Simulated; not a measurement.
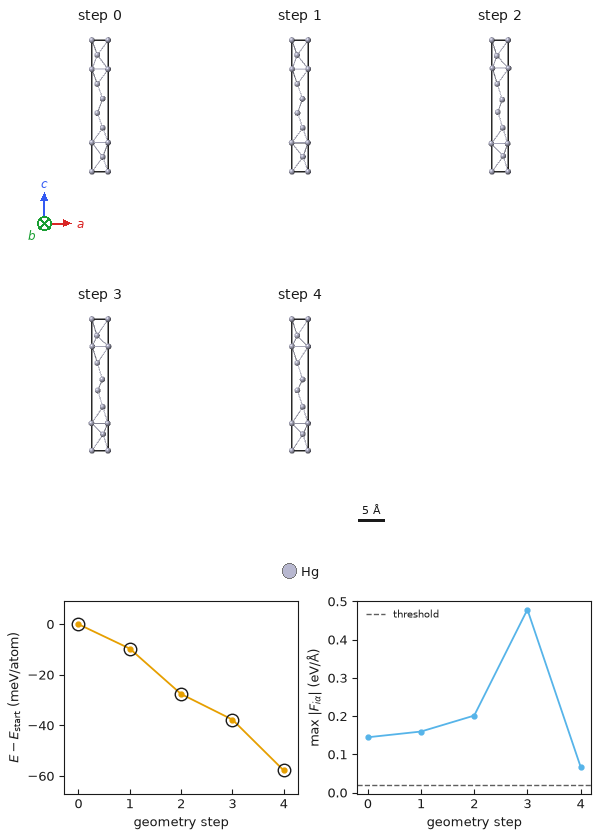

Frames of a relaxation of crystalline Hg (set up in C2/m) (cell charge −0.1) (coarse preliminary run), marked on the history of the run. The picture is a ball-and-stick view of the conventional cell (3 times the calculation's cell), seen along the b axis. Lengths and directions refer to the drawn axes.

Case: input drawn at random.

The calculation used DFT RPBE, scalar-relativistic, plane waves, PAW.

The input:
```yaml
crystal:
  lattice:
    - [3.1217354593, -1.80458658, 0.0]
    - [3.1217354593, 1.80458658, 0.0]
    - [-2.087465782, 0.0, 8.4440744872]
  atoms:
    - { symbol: Hg, position: [0.77752752, 0.77752752, 0.33628873] }
    - { symbol: Hg, position: [0.22247248, 0.22247248, 0.66371127] }
    - { symbol: Hg, position: [0.0, 0.0, 0.0] }
total_charge: -0.1
basis:
  ecutwfc: 420
  xc_grid: 1
kpoints:
  mp_grid: { grid: [2, 2, 1] }
hamiltonian:
  xc: rpbe
scf:
  occupations: { method: gaussian, width: 0.1 }
output:
  forces: true
  stress: true
  eigenvalues: true
relax:
  adjacent_minimum: "off"
  f_tol: 0.02
  max_steps: 5
```

Launched with:
```bash
dft run input.yaml --threads 1 --pin off --max-ram 1331MiB --backend cpu --events-out ev --progress --plain --runs-dir out
```

> What happens along the run?

The relaxation stopped without meeting its thresholds, so the last structure isn't shown to be converged. It used up its limit of 5 steps. The largest moves, 0.34 Å, are those of Hg1 and Hg2. Hg1 goes along +c. The cell stays as it was. Near-neighbour distances that change, for instance: Hg1–Hg2 3.469 → 2.912 Å, Hg1–Hg2 (another image) 3.458 → 2.962 Å, Hg1–Hg3 3.519 → 3.808 Å, Hg1–Hg3 (another image) 3.526 → 3.790 Å. The space group stays C2/m (No. 12). Over 4 geometry steps the energy falls by 57.8 meV per atom. The largest force component goes from 0.14 to 0.068 eV/Å. The run took roughly 9 core-seconds on a shared host. From step 0 to 1: Hg atoms move most (0.09 Å), energy −9.7 meV per atom. From step 1 to 2: Hg atoms move most (0.20 Å), energy −17.9 meV per atom. From step 2 to 3: Hg atoms move most (0.14 Å), energy −10.1 meV per atom. From step 3 to 4: Hg atoms move most (0.13 Å), energy −20.1 meV per atom.

| step | E − E(0), meV/atom | largest force component, eV/Å |
| --- | --- | --- |
| 0 | 0.00 | 0.1450 |
| 1 | -9.65 | 0.1600 |
| 2 | -27.59 | 0.2017 |
| 3 | -37.71 | 0.4789 |
| 4 | -57.78 | 0.0677 |

Limits of the set-up: the k-point mesh may be coarse for a cell with partly filled bands; the cell is charged, on a uniform background, and energies carry no finite-size correction.
